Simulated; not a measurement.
**Geometry relaxation, with input and output: RbBr**

System: RbBr (2 atoms in the cell).
Method: DFT PBE, scalar-relativistic, plane waves, PAW, no spin polarisation.

The structure derives from a Materials Project entry. Figures and captions count atoms from 1; the log counts them from 0 in places.

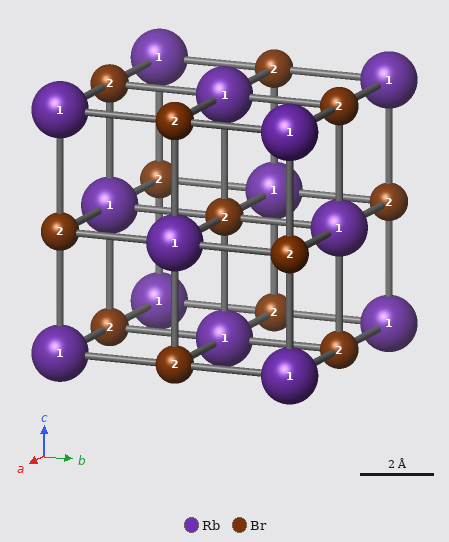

**Figure 1.** The input geometry (ball-and-stick view of the cell 4 times as large as that of the calculation, set on its symmetry axes, seen slightly off an axis; atoms are numbered from 1 in the order of the input).

The input
```yaml
crystal:
  lattice:
    - [0.0, 3.4559503595, 3.4559503595]
    - [3.4559503595, 0.0, 3.4559503595]
    - [3.4559503595, 3.4559503595, 0.0]
  atoms:
    - { symbol: Rb, position: [0.0, 0.0, 0.0] }
    - { symbol: Br, position: [0.5, 0.5, 0.5] }
basis:
  ecutwfc: 420
kpoints:
  mp_grid: { grid: [6, 6, 6] }
hamiltonian:
  xc: pbe
scf:
  occupations: { method: gaussian, width: 0.02 }
output:
  forces: true
  stress: true
  eigenvalues: true
  write_density: true
  write_potential: true
  elf: true
  volumetric_format: npy
relax:
  adjacent_minimum: "off"
  f_tol: 0.005
  max_steps: 80
  cell: { stress_tol: 0.05 }
```

Run as:
```bash
dft run input.yaml --threads 4 --pin off --max-ram 6144MiB --backend cpu --events-out ev --progress --plain --runs-dir out
```

The program's output
```
Engine: dft, aarch64-unknown-linux-gnu
Pseudopotentials: kind: paw
Pseudopotential: Rb, paw, valence charge 9, recommended cutoff 420 eV (normal), Rb.paw
Pseudopotential: Br, paw, valence charge 7, recommended cutoff 420 eV (normal), Br.paw
Functional definition: PBE
  parameter kappa = 0.804
  parameter beta = 0.06672455060314922
  exchange = pbe_x(kappa = kappa, mu = beta*pi^2/3)
  correlation = pbe_c(beta = beta)
Crystal: 2 atoms, lattice volume = 82.553 Å³
Basis set: ecut = 420 eV, 1639 PW (Γ), exchange–correlation on 72×72×72 points (8 copies of the dense FFT grid, shifted against one another)
Bands: 12, of which v1, the nominal top of the filled ones, is band 8 counted from 1 (7 counted from 0)
Symmetry: 48 space group operations
Space group: Fm-3m (ITA 225), of the structure as read, at distance tolerance 4.4e-5 Å
k-points: 16 of 216
Non-local potential: Rb, projectors of the file, l = 0: 3, l = 1: 2, l = 2: 2
Non-local potential: Br, projectors of the file, l = 0: 2, l = 1: 2, l = 2: 2
PAW form: soft (Blöchl's): semilocal exchange-correlation on the pseudo side does not see the compensation charge
PAW one-centre angular grid: Rb, 110 points (default); XC on 64 Gauss nodes
PAW one-centre angular grid: Br, 110 points (default); XC on 64 Gauss nodes
Initial density: superposition of atomic densities (neutral atoms: chi_scale 0, normalization atom), corrected by the library's trained network
Initial wavefunctions: pseudopotential atomic-orbital guess
Functional: x = pbe(κ = 0.804, μ = 0.2195149727645171), c = pbe(β = 0.06672455060314922)
SCF iter   1: F=—  HF=-6054.063374 eV  |F-HF|=—  |Δ(HF+E_count)|=         —  Δρ=2.33e-4  dr2=8.13e-5  ethr=1.77e-3  ⟨swp⟩=8.2  Hψ=1395  notcnv=0
preconditioner: auto → none  [insulator: Δε(μ)=4.294 eV  Ē_g=13.296 eV  σ=0.020 eV  W_gap=1.00  n_scr=14 (ndim 8)  ℏωp=15.3 eV  f_vac=0.084  D(μ)=0.00/eV (n_scr^D=0)  ε∞_Penn≈2.3]
SCF iter   2: F=—  HF=-6054.063572 eV  |F-HF|=—  |Δ(HF+E_count)|=   1.99e-4  Δρ=7.71e-5  dr2=4.14e-6  ethr=5.08e-7  ⟨swp⟩=3.4  Hψ=615  notcnv=0
SCF iter   3: F=—  HF=-6054.063591 eV  |F-HF|=—  |Δ(HF+E_count)|=   1.87e-5  Δρ=2.86e-5  dr2=3.25e-7  ethr=2.59e-8  ⟨swp⟩=2.4  Hψ=301  notcnv=0
iter 4 did not close the SCF: its close was put off for the readings that it lacked (scf_convergence_deferred on its scf_iter line)
SCF iter   4: F=-6054.063594 eV  HF=-6054.063594 eV  |F-HF|=5.42e-8  |Δ(HF+E_count)|=   3.34e-6  Δρ=6.24e-6  dr2=5.69e-8  ethr=2.03e-9  ⟨swp⟩=2.0  Hψ=304  notcnv=0
iter 5 did not close the SCF: its close was put off for the readings that it lacked (scf_convergence_deferred on its scf_iter line)
SCF iter   5: F=-6054.063594 eV  HF=-6054.063594 eV  |F-HF|=4.48e-9  |Δ(HF+E_count)|=   7.54e-8  Δρ=8.46e-7  dr2=3.27e-10  ethr=3.56e-10  ⟨swp⟩=2.0  Hψ=304  notcnv=0
SCF iter   6: F=-6054.063594 eV  HF=-6054.063594 eV  |F-HF|=6.37e-12  |Δ(HF+E_count)|=   5.21e-9  Δρ=9.14e-8  dr2=4.46e-12  ethr=2.04e-12  ⟨swp⟩=5.9  Hψ=1108  notcnv=0
SCF 1 converged in 6 iterations: F = -6054.063594 eV  dr2 = 4.46e-12
  greatest PAW one-centre occupation: 0.973 electrons in one spin orbital (limit 2), on the Rb atom at site 0 (counted from 0), in its partial waves of l = 0
relax step   1: F+E_penalty+E_count = -6054.06359445 eV  Δ(F+E_penalty+E_count) = +0.000e0 eV  max|allowed force component| = 8.579e-30 eV/Å  Δτ_max = 0.0000 Å  P = +0.606 GPa  Ω = 82.553 Å³  (6 SCF iters, accepted)
Crystal: 2 atoms, lattice volume = 84.162 Å³
Initial density: handed on by an earlier stage of this run
Initial wavefunctions: those handed on with the density
iter 1 solved again at ethr=1.54e-6 eV; its pass at ethr=3.10e-3 eV (dr2=2.46e-4 eV) is discarded
SCF iter   1: F=—  HF=-6054.068321 eV  |F-HF|=—  |Δ(HF+E_count)|=         —  Δρ=3.34e-4  dr2=2.71e-4  ethr=1.54e-6  ⟨swp⟩=2.9  Hψ=1594  notcnv=0
preconditioner: auto → none  [insulator: Δε(μ)=4.274 eV  Ē_g=13.262 eV  σ=0.020 eV  W_gap=1.00  n_scr=14 (ndim 8)  ℏωp=15.1 eV  f_vac=0.089  D(μ)=0.00/eV (n_scr^D=0)  ε∞_Penn≈2.3]
SCF iter   2: F=—  HF=-6054.068230 eV  |F-HF|=—  |Δ(HF+E_count)|=   9.09e-5  Δρ=1.67e-4  dr2=2.60e-5  ethr=1.54e-6  ⟨swp⟩=2.2  Hψ=281  notcnv=0
SCF iter   3: F=—  HF=-6054.068238 eV  |F-HF|=—  |Δ(HF+E_count)|=   7.39e-6  Δρ=6.98e-5  dr2=4.40e-6  ethr=1.62e-7  ⟨swp⟩=2.4  Hψ=286  notcnv=0
SCF iter   4: F=-6054.068241 eV  HF=-6054.068241 eV  |F-HF|=1.01e-7  |Δ(HF+E_count)|=   3.11e-6  Δρ=8.32e-6  dr2=9.93e-8  ethr=1.25e-9  ⟨swp⟩=9.1  Hψ=1652  notcnv=0
SCF 2 converged in 4 iterations: F = -6054.068241 eV  dr2 = 9.93e-8
relax step   2: F+E_penalty+E_count = -6054.06824089 eV  Δ(F+E_penalty+E_count) = -4.646e-3 eV  max|allowed force component| = 7.050e-30 eV/Å  Δτ_max = 0.0000 Å  P = +0.334 GPa  Ω = 84.162 Å³  energy of the carried Pulay correction = -4.427e-5 eV  (4 SCF iters, dr2 threshold 2.00e-7 eV, accepted)
Crystal: 2 atoms, lattice volume = 86.224 Å³
Basis set: ecut = 420 eV, 1687 PW (Γ), exchange–correlation on 72×72×72 points (8 copies of the dense FFT grid, shifted against one another)
iter 1 solved again at ethr=2.38e-6 eV; its pass at ethr=3.10e-3 eV (dr2=3.81e-4 eV) is discarded
SCF iter   1: F=—  HF=-6054.070594 eV  |F-HF|=—  |Δ(HF+E_count)|=         —  Δρ=4.22e-4  dr2=4.48e-4  ethr=2.38e-6  ⟨swp⟩=2.6  Hψ=1612  notcnv=0
preconditioner: auto → none  [insulator: Δε(μ)=4.222 eV  Ē_g=13.214 eV  σ=0.020 eV  W_gap=1.00  n_scr=14 (ndim 8)  ℏωp=15.0 eV  f_vac=0.093  D(μ)=0.00/eV (n_scr^D=0)  ε∞_Penn≈2.3]
SCF iter   2: F=—  HF=-6054.070446 eV  |F-HF|=—  |Δ(HF+E_count)|=   1.49e-4  Δρ=2.12e-4  dr2=4.37e-5  ethr=2.38e-6  ⟨swp⟩=2.2  Hψ=286  notcnv=0
SCF iter   3: F=—  HF=-6054.070453 eV  |F-HF|=—  |Δ(HF+E_count)|=   7.36e-6  Δρ=8.85e-5  dr2=7.42e-6  ethr=2.73e-7  ⟨swp⟩=2.2  Hψ=277  notcnv=0
SCF iter   4: F=-6054.070458 eV  HF=-6054.070458 eV  |F-HF|=1.74e-7  |Δ(HF+E_count)|=   5.43e-6  Δρ=1.05e-5  dr2=1.60e-7  ethr=1.25e-9  ⟨swp⟩=9.8  Hψ=1684  notcnv=0
SCF 3 converged in 4 iterations: F = -6054.070458 eV  dr2 = 1.60e-7
relax step   3: F+E_penalty+E_count = -6054.07045849 eV  Δ(F+E_penalty+E_count) = -2.218e-3 eV  max|allowed force component| = 6.114e-30 eV/Å  Δτ_max = 0.0000 Å  P = +0.027 GPa  Ω = 86.224 Å³  energy of the carried Pulay correction = -9.978e-5 eV  (4 SCF iters, dr2 threshold 2.00e-7 eV, accepted)
Initial wavefunctions: pseudopotential atomic-orbital guess (no wavefunctions were taken with the density)
iter 1 solved again at ethr=3.01e-6 eV; its pass at ethr=3.10e-3 eV (dr2=4.81e-4 eV) is discarded
SCF iter   1: F=—  HF=-6054.070541 eV  |F-HF|=—  |Δ(HF+E_count)|=         —  Δρ=1.76e-5  dr2=2.01e-7  ethr=3.01e-6  ⟨swp⟩=3.4  Hψ=1902  notcnv=0
eigensolver tolerance schedule: the retry pair's looser diagonalisation over-reported the residual by 2395.14 of it (diagonalisation noise at an unbounded share of the residual, at the tolerance the schedule requests for it); recorded, not acted on — ethr = c·dr2/N_el stays at c = 1.0e-1
preconditioner: auto → none  [insulator: Δε(μ)=4.196 eV  Ē_g=13.208 eV  σ=0.020 eV  W_gap=1.00  n_scr=14 (ndim 8)  ℏωp=15.0 eV  f_vac=0.092  D(μ)=0.00/eV (n_scr^D=0)  ε∞_Penn≈2.3]
SCF iter   2: F=—  HF=-6054.070547 eV  |F-HF|=—  |Δ(HF+E_count)|=   5.66e-6  Δρ=9.09e-6  dr2=3.12e-8  ethr=1.25e-9  ⟨swp⟩=3.3  Hψ=429  notcnv=0
SCF iter   3: F=—  HF=-6054.070547 eV  |F-HF|=—  |Δ(HF+E_count)|=   1.30e-7  Δρ=3.44e-6  dr2=6.45e-9  ethr=1.95e-10  ⟨swp⟩=2.3  Hψ=268  notcnv=0
SCF iter   4: F=—  HF=-6054.070547 eV  |F-HF|=—  |Δ(HF+E_count)|=   2.72e-8  Δρ=5.08e-7  dr2=1.20e-10  ethr=4.03e-11  ⟨swp⟩=2.0  Hψ=304  notcnv=0
SCF iter   5: F=-6054.070547 eV  HF=-6054.070547 eV  |F-HF|=3.37e-11  |Δ(HF+E_count)|=  4.91e-11  Δρ=1.95e-7  dr2=1.45e-11  ethr=1.00e-12  ⟨swp⟩=7.2  Hψ=992  notcnv=0
SCF 4 converged in 5 iterations: F = -6054.070547 eV  dr2 = 1.45e-11
relax step   4: F+E_penalty+E_count = -6054.07054681 eV  Δ(F+E_penalty+E_count) = -8.832e-5 eV  max|allowed force component| = 3.829e-30 eV/Å  Δτ_max = 0.0000 Å  P = +0.025 GPa  Ω = 86.224 Å³  stress off target by 2.55e-2 GPa  SCF on the basis re-selected at this cell (its energy is not comparable with the rows above)  (5 SCF iters)
```

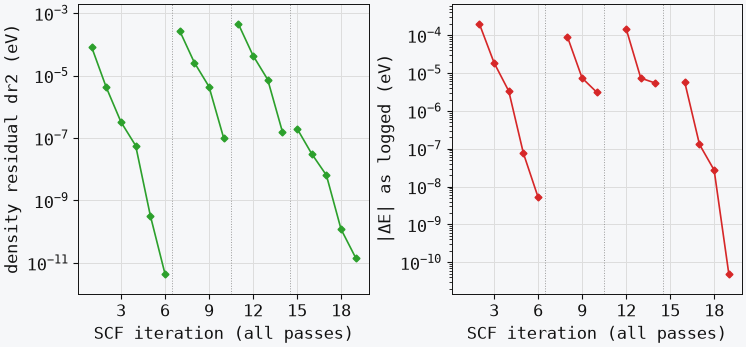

**Figure 2.** Convergence of the self-consistent field: density residual dr2 and size of the energy change against the SCF iteration. The dotted lines part the SCF passes of the relaxation: geometry steps, rejected trials and re-solves on a re-selected basis. The passes take 6, 4, 4 and 5 iterations.

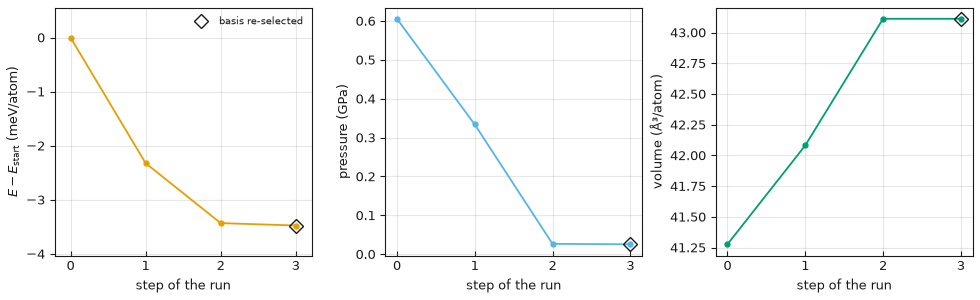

**Figure 3.** Progress of the relaxation, step by step (the first geometry is step 0 here and step 1 in the log).

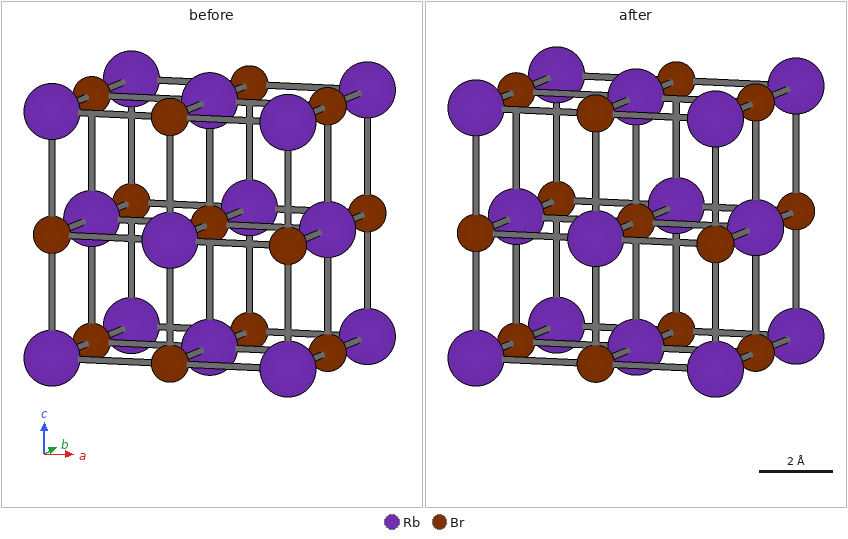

**Figure 4.** Before (left) and after (right) the relaxation, at one scale (ball-and-stick view of the cell 4 times as large as that of the calculation, set on its symmetry axes, seen at an oblique angle). The atoms keep their places relative to the cell (all moves are under 0.005 Å). The volume changes by +4.4 %, with a = b = c 6.912 → 7.013 Å (+1.5 %). Among the contacts that change: Rb1–Br2 3.456 → 3.506 Å. The space group stays Fm-3m (No. 225). Over 2 geometry steps the energy falls by 3.4 meV per atom. All forces vanish by symmetry, so only the cell relaxes. The pressure goes from 0.61 to 0.03 GPa. A last SCF at the same geometry on a re-selected plane-wave basis shifts the energy by next to nothing (0.0 meV per atom). (Atoms are counted from 1 in the order of the input.)

```
basis re-selected at this cell: Δ(F+E_penalty+E_count) = -8.832e-5 eV, ΔP = -0.001 GPa vs the last step (what re-selecting the basis moved, of the pressure what is left beyond the Pulay correction that the steps carried, after the strain that the cell walked since its last selection, with what the two solves' SCF thresholds leave and, on support functions, any second-order correction that the steps lacked; it is no measure of the basis error at this ecutwfc). This SCF's stress stands 2.55e-2 GPa from its target on what of the cell is left free (relax.cell.stress_tol is 5.00e-2 GPa) and its largest allowed force component is 3.83e-30 eV/Å (relax.f_tol is 5.00e-3 eV/Å): within both
SCF converged after 5 iterations
Free energy (F): -6054.070547 eV
Harris-Foulkes:  -6054.070547 eV  (|F-HF|=3.37e-11)
Internal energy: -6054.070547 eV  (E = F + TS)
E sigma→0 (E₀):  -6054.070547 eV
Fermi energy:    2.873661 eV
--- Per-component energies (eV) ---
  E_band       = -115.002699
  E_kinetic    = 326.613666
  E_local      = -826.193680  (includes V_loc(G=0)·N_el)
  E_nonlocal   = 243.234688
  E_hartree    = 215.714318
  E_xc         = -395.996470
  E_vxc        = -241.593891  (∫ρ·V_xc dr)
  E_paw        = -4864.554599  (= ΣΔE_a)
  E_vpaw       = -48.492138  (= ΣTr[D̂ρ^β])
  E_aug_tail   = -0.000001  (compensation charges beyond the density's cutoff)
  E_ewald      = -752.888470
  E_smearing   = -0.000000  (= −TS)
  E_closure    = -0.000000  (closes the sum)
  Σ components = -6054.070547   (vs F -6054.070547, Δ=0.00e0)
--- Forces (eV/Å), atoms counted from 1 ---
  atom   1  Rb    -0.00000000    -0.00000000     0.00000000
  atom   2  Br     0.00000000    -0.00000000     0.00000000
  max |Σ_I F_I| component: 7.07e-30 eV/Å
--- Stress (GPa, compression-positive) ---
        0.025477      -0.000000      -0.000000
       -0.000000       0.025477      -0.000000
       -0.000000      -0.000000       0.025477
  P = ⅓ Tr σ = 0.0255 GPa (0.255 kbar)
--- Band table (eV; the first three rows and the last of 16) ---
  k-point 0: bands = ["-23.7905", "-11.3399", "-7.8584", "-7.8584", "-7.8584", "0.7759", "0.7759", "0.7759", "4.9714", "8.0314", "8.0314", "8.0314"]
  k-point 1: bands = ["-23.7888", "-11.3471", "-7.8602", "-7.8602", "-7.8506", "0.5084", "0.6973", "0.6973", "5.5664", "7.8874", "8.3370", "8.3370"]
  k-point 2: bands = ["-23.7856", "-11.3614", "-7.8636", "-7.8636", "-7.8353", "0.0807", "0.5490", "0.5490", "6.7847", "7.9531", "9.1853", "9.1853"]
  k-point 15: bands = ["-23.7821", "-11.3104", "-7.9755", "-7.9339", "-7.8636", "0.3806", "0.4147", "0.5271", "7.0834", "8.3532", "8.5881", "9.4455"]
--- Relaxed structure (3 steps of the walk, 3 accepted, 1 SCFs on fresh bases) ---
  F+E_penalty+E_count = -6054.07054681 eV   max|allowed force component| = 3.829e-30 eV/Å   (the final SCF, on the basis selected at the relaxed cell)
  cell:  # Å, volume = 86.2237 Å³
    - [-1.2356277179771807e-33, 3.506433418387313, 3.506433418387313]
    - [3.506433418387313, -2.802454618092575e-34, 3.506433418387313]
    - [3.506433418387313, 3.506433418387313, 1.2738430082238982e-35]
  atoms:
    - { symbol: Rb, position: [-6.09524344257332e-36, 5.5147440670442144e-36, 5.514744067096483e-36] }
    - { symbol: Br, position: [0.5, 0.5, 0.5] }
```

Trajectory as extended XYZ (Å, eV, eV/Å), 4 frames, from step=1 to step=4
```
2
Lattice="0.0000 3.4560 3.4560 3.4560 0.0000 3.4560 3.4560 3.4560 0.0000" Properties=species:S:1:pos:R:3:forces:R:3 step=1 energy=-6054.06359 pressure_GPa=0.61
Rb    0.0000    0.0000    0.0000    0.0000   0.0000   0.0000
Br    3.4560    3.4560    3.4560    0.0000   0.0000   0.0000
2
Lattice="0.0000 3.4783 3.4783 3.4783 0.0000 3.4783 3.4783 3.4783 0.0000" Properties=species:S:1:pos:R:3:forces:R:3 step=2 energy=-6054.06824 pressure_GPa=0.33
Rb    0.0000    0.0000    0.0000    0.0000   0.0000   0.0000
Br    3.4783    3.4783    3.4783    0.0000   0.0000   0.0000
2
Lattice="0.0000 3.5064 3.5064 3.5064 0.0000 3.5064 3.5064 3.5064 0.0000" Properties=species:S:1:pos:R:3:forces:R:3 step=3 energy=-6054.07046 pressure_GPa=0.03
Rb    0.0000    0.0000    0.0000    0.0000   0.0000   0.0000
Br    3.5064    3.5064    3.5064    0.0000   0.0000   0.0000
2
Lattice="0.0000 3.5064 3.5064 3.5064 0.0000 3.5064 3.5064 3.5064 0.0000" Properties=species:S:1:pos:R:3:forces:R:3 step=4 energy=-6054.07055 pressure_GPa=0.03
Rb    0.0000    0.0000    0.0000    0.0000   0.0000   0.0000
Br    3.5064    3.5064    3.5064    0.0000   0.0000   0.0000
```

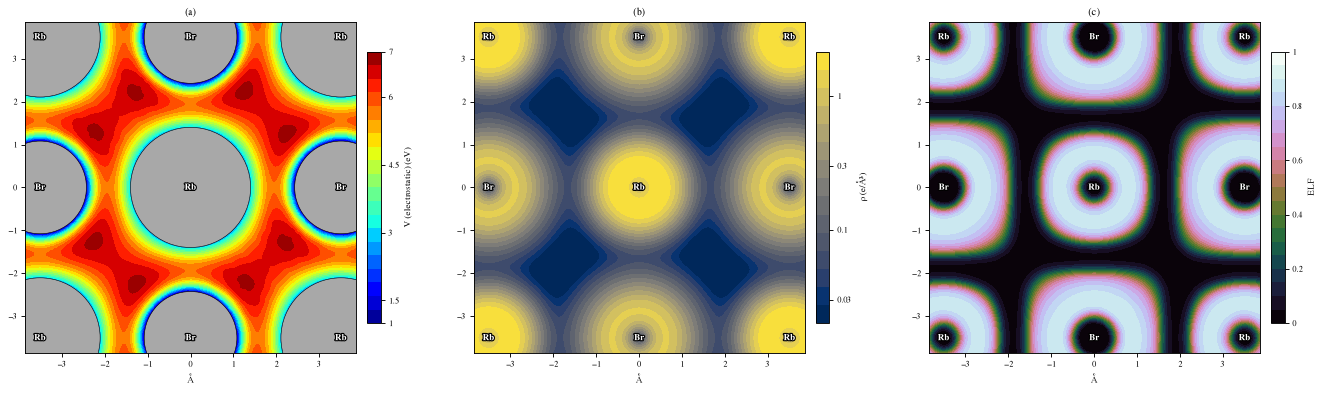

**Figure 5.** (a) electrostatic potential (local pseudopotential plus Hartree) felt by an electron; (b) valence charge density (pseudo); (c) ELF on the (001) plane of the conventional cell. Grey discs, where drawn, cover atomic cores. The plane passes through Rb and Br nuclei. Rb–Br (3.51 Å): ρ at the midpoint is about 0.07 e/Å³; the ELF is about 0.05 at the midpoint, which marks two separate closed shells. Away from the nuclei the density in this plane falls to 0.01 e/Å³ at its lowest. The strong features right at Rb lie inside the PAW spheres (semicore, d or f shells) and say nothing about bonding. Outside the cores the potential energy rises away from the atoms and is highest about 1.9 Å from the nearest atoms; outside the discs it spans about 6 eV, and its zero is arbitrary. The plotted fields are those of the smooth pseudo-waves, so they aren't physical inside the PAW spheres.

Results in brief

| quantity | value |
| --- | --- |
| outcome | converged |
| space group (tolerance 0.01 Å) | Fm-3m (225) |
| electrons treated | 16 |
| free energy | −6054.0705 eV |
| Fermi energy | 2.874 eV |
| gap on the k-point mesh | 4.20 eV |
| pressure | 0.03 GPa |
| final volume | 86.22 Å³ |
| largest force (length of the vector) at the end | under 0.001 eV/Å |
| final cell | a = 4.959 Å, b = 4.959 Å, c = 4.959 Å, α = 60.00°, β = 60.00°, γ = 60.00° |
| hardware | 4 threads of Arm Neoverse V2, 24 GiB of memory available, shared host |
| wall time | 1.4 s (CPU time 4.9 s) |
| peak memory | 0.34 GiB |
